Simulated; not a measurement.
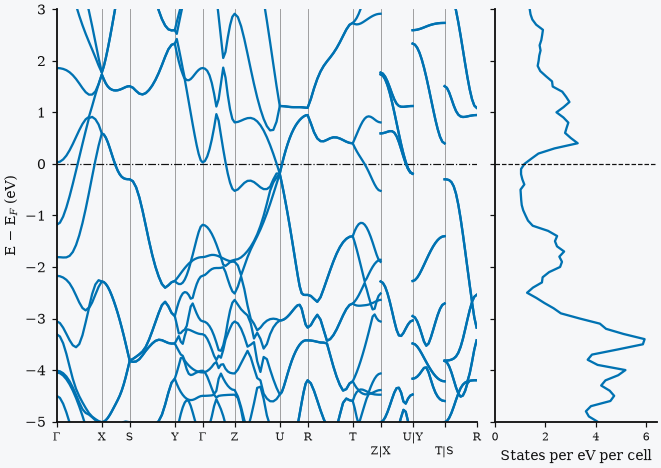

Band structure and density of states. Energies are counted from the Fermi level.

Q: Which of these calculations gave it?
A. AlCu, space group Pm-3m (No. 221), 2 atoms in the cell; PBEsol
B. B2Ru, space group Pmmn, 6 atoms in the cell; PBEsol
C. SiC, space group P6_3mc, 8 atoms in the cell; r2SCAN

A: B. A metal: 4 bands cross the Fermi level along this path. At Y the nearest levels lie 2.27 eV below and 2.33 eV above the Fermi level. A primitive orthorhombic lattice: the path Γ–X–S–Y–Γ–Z–U–R–T–Z|X–U|Y–T|S–R runs through the special points of its Brillouin zone.

Level of theory: DFT PBEsol, scalar-relativistic, plane waves, PAW, no spin polarisation, 12×8×10 k mesh.

Cost: 3 timed runs behind this (inputs of 2 to 8 atoms) needed 22 to 59 s of wall time each, on 1 to 2 threads of various AMD EPYC and Intel Xeon processors. The hosts were shared, and the program was a development build.
